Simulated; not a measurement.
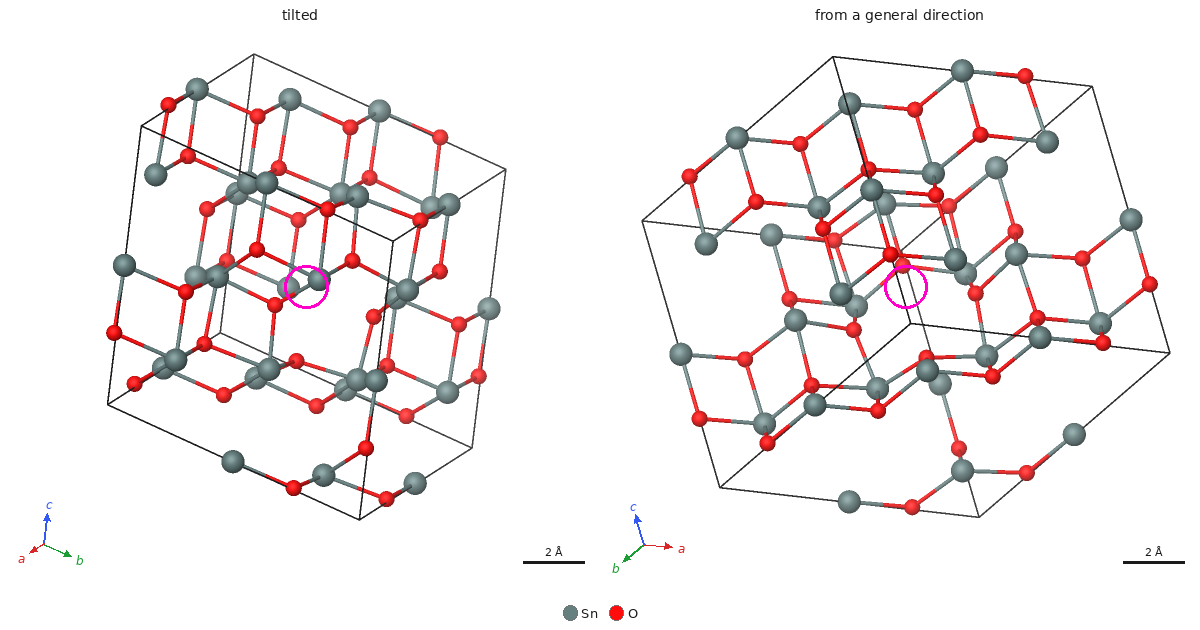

A ball-and-stick rendering, viewed slightly off an axis and from a general direction. Thin lines show the supercell, with boundary atoms drawn in all their periodic places. The host is SnO, in a cell of 32 sites, and the cell carries a charge of -2. A ring marks the defect's site.

Question: Spot the defect.

Answer: A tin vacancy. Around the empty site lie four O at about 2.5 Å.

Setup: DFT PBE, scalar-relativistic, plane waves, PAW; 420 eV cutoff, a 3×3×3 k-point grid, Gaussian smearing of 0.02 eV, collinear spins.

Question: Is there a net moment in the defective cell?

Answer: No net moment in this solution.

The atoms were relaxed in the host's cell with DFT PBE, scalar-relativistic, plane waves, PAW.

Time and hardware: the PBE relaxation behind this (31 atoms in its input) needed 4.4 min (wall time) on 4 threads of Intel Xeon at 2.5 GHz (Skylake/Cascade Lake), with a peak memory of 2.8 GiB. The machine was shared, so the time is rough. The program was a development build.
